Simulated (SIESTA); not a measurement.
## SiO₂: 7 runs along one coordinate

System: SiO₂ (P4₃2₁2, 12 atoms in the cell).
Method: Kohn-Sham DFT of a periodic cell, PBEsol, PseudoDojo 0.4 standard, converted to PSML, no spin polarisation (SIESTA 5.4.2).

The 7 runs differ only in the geometry, by an even scaling of the cell at fixed fractional positions. The structure derives from a Materials Project entry.

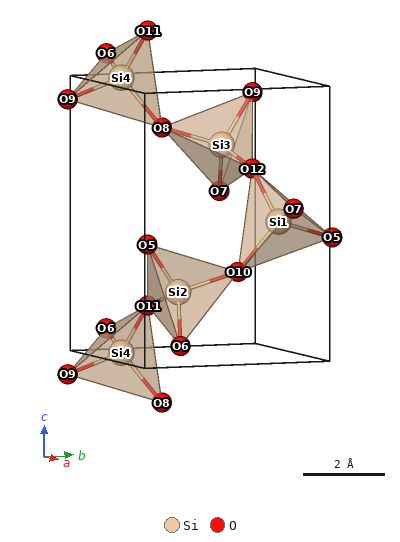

Figure 1. The structure of run 4 (polyhedral view of the cell of the calculation, seen at an oblique angle; polyhedra are completed across the faces of the cell; atoms are numbered from 1 in the order of the input). An atom can appear more than once, as a periodic image.

### Input of run 4
```
SystemName                      SiO2
SystemLabel                     SiO2
NumberOfSpecies                 2
NumberOfAtoms                   12
%block ChemicalSpeciesLabel
  1  14 Si
  2   8 O
%endblock ChemicalSpeciesLabel

LatticeConstant                 1.0 Ang
%block LatticeVectors
     4.9755888200     0.0000000000     0.0000000000
     0.0000000000     4.9755888200     0.0000000000
     0.0000000000     0.0000000000     6.9008894400
%endblock LatticeVectors
AtomicCoordinatesFormat         Fractional
%block AtomicCoordinatesAndAtomicSpecies
     0.8032465600     0.8032465600     0.5000000000  1  Si
     0.6967534400     0.3032465600     0.2500000000  1  Si
     0.3032465600     0.6967534400     0.7500000000  1  Si
     0.1967534400     0.1967534400     0.0000000000  1  Si
     0.7617576300     0.1103870700     0.4320415600  2  O
     0.8896129300     0.2382423700     0.0679584400  2  O
     0.1103870700     0.7617576300     0.5679584400  2  O
     0.2617576300     0.3896129300     0.8179584400  2  O
     0.2382423700     0.8896129300     0.9320415600  2  O
     0.7382423700     0.6103870700     0.3179584400  2  O
     0.3896129300     0.2617576300     0.1820415600  2  O
     0.6103870700     0.7382423700     0.6820415600  2  O
%endblock AtomicCoordinatesAndAtomicSpecies

%block kgrid.MonkhorstPack
    4   0   0  0.0
    0   4   0  0.0
    0   0   3  0.0
%endblock kgrid.MonkhorstPack
XC.Functional                   GGA
XC.Authors                      PBEsol
PAO.BasisSize                   DZP
PAO.EnergyShift                 0.003 Ry
Mesh.Cutoff                     800 Ry
OccupationFunction              FD
ElectronicTemperature           0.05 eV
MaxSCFIterations                120
SCF.MustConverge                false
SCF.Mixer.Method                Pulay
SCF.Mixer.Weight                0.25
SCF.Mixer.History               8
SCF.DM.Tolerance                5.0e-05
SCF.H.Tolerance                 1.0e-03 eV
WriteForces                     true
Charge.Mulliken                 end
```

Command:
```bash
siesta < SiO2.fdf > SiO2.out 2>&1
```

Lattice vectors (Å) and fractional positions of run 4:
```
   4.975589    0.000000    0.000000
   0.000000    4.975589    0.000000
   0.000000    0.000000    6.900889
Si  0.803247  0.803247  0.500000
Si  0.696753  0.303247  0.250000
Si  0.303247  0.696753  0.750000
Si  0.196753  0.196753  0.000000
O   0.761758  0.110387  0.432042
O   0.889613  0.238242  0.067958
O   0.110387  0.761758  0.567958
O   0.261758  0.389613  0.817958
O   0.238242  0.889613  0.932042
O   0.738242  0.610387  0.317958
O   0.389613  0.261758  0.182042
O   0.610387  0.738242  0.682042
```

Run 5 differs from it as follows:
```diff
-     4.9755888200     0.0000000000     0.0000000000
-     0.0000000000     4.9755888200     0.0000000000
-     0.0000000000     0.0000000000     6.9008894400
+     5.0085406996     0.0000000000     0.0000000000
+     0.0000000000     5.0085406996     0.0000000000
+     0.0000000000     0.0000000000     6.9465920265
```

### Results, with one run withheld

| run | volume per atom (Å³) | free energy per atom, from the lowest run given (meV) | pressure (GPa) | gap on the mesh (eV) |
| --- | --- | --- | --- | --- |
| 1 | 13.383 | 58.01 | 16.50 | 6.31 |
| 2 | 13.667 | 32.75 | 12.02 | 6.19 |
| 3 | 13.952 | 15.02 | 8.01 | 6.07 |
| 4 | 14.237 | 4.07 | 4.38 | 5.93 |
| 5 | 14.522 | ? | ? | ? |
| 6 | 14.806 | 0.00 | −1.88 | 5.64 |
| 7 | 15.091 | 5.81 | −4.61 | 5.49 |

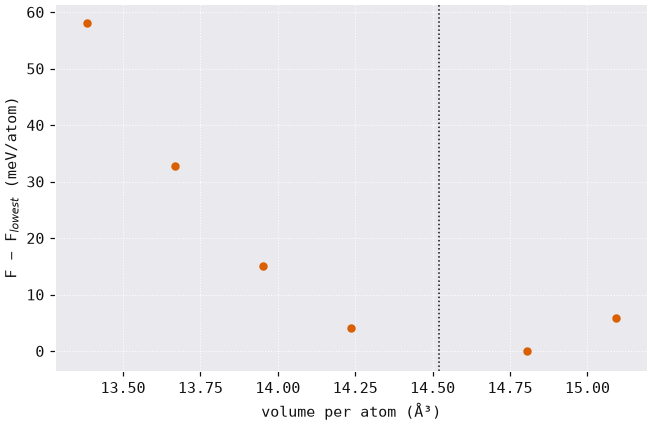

Figure 2. Free energy per atom of the runs given; the dotted line marks run 5.

Estimate the energy of run 5 from the others.

A cubic polynomial in V^(−2/3) (the Birch–Murnaghan form), fitted to the 6 runs given, misses them by at most 0.03 meV per atom. With x = V^(−2/3) − 0.17079 Å⁻², it reads F = 6.1208 + 4050.4 x + 5.7133e+05 x² + 3.1986e+05 x³ (meV per atom). At run 5 it gives −0.74 meV per atom, and the run itself gives −0.74. The slope of the fit gives a pressure −dF/dV of 1.08 GPa there, and the run prints 1.10 GPa. The fit has its minimum at 14.622 Å³ per atom, where V d²F/dV² gives 155 GPa. Cell shape and fractional positions are held, so this is the stiffness under even scaling; the relaxed bulk modulus wasn't computed. The gap on the mesh goes, without turning, from 6.31 eV in run 1 to 5.49 eV in run 7; run 5 has 5.79 eV. These are gaps of this functional on this mesh, which can miss the band edges; they aren't the measured gap.

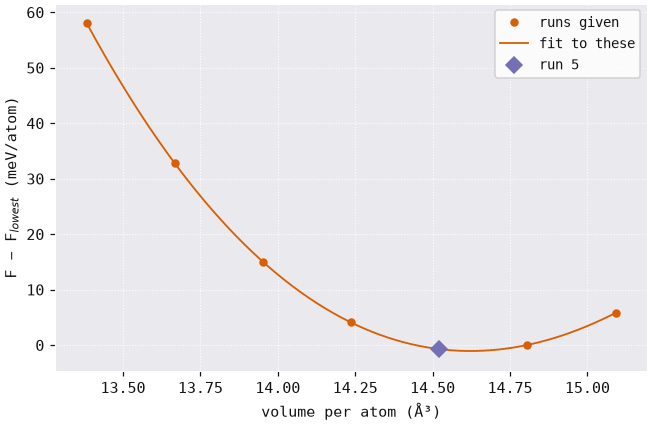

Figure 3. The fit and the withheld run.

### Some lines of the output (run 5)
```
[...]
outcell: Cell volume (Ang**3)        :    174.2586
stepf: Fermi-Dirac step function
siesta: Etot    =     -4047.846024
siesta: FreeEng =     -4047.846024
        iscf     Eharris(eV)        E_KS(eV)     FreeEng(eV)     dDmax    Ef(eV) dHmax(eV)
siesta: E_KS(eV) =            -4060.5996
siesta: E_KS - E_eggbox =     -4060.5996
siesta: Etot    =     -4060.599650
siesta: FreeEng =     -4060.599650
siesta:         Fermi =      -5.652435
siesta: Cell volume =        174.258595 Ang**3
    Orbital volume contribution        =           6.773980 eV
```

Notes: Points of doubt noted for this run: mulliken charges mean little with such far-reaching orbitals. With a small basis of atomic orbitals these values can differ much from converged plane-wave results.

Run times: 7 timed runs behind this (PBEsol single point; inputs of 12 atoms) took 1.9 to 2.1 min of wall time each (median 2 min), on one thread of Arm Neoverse V2. Launch command of the longest: `siesta SiO2.fdf > SiO2.out 2>&1`. The hosts were shared, so the times are rough.
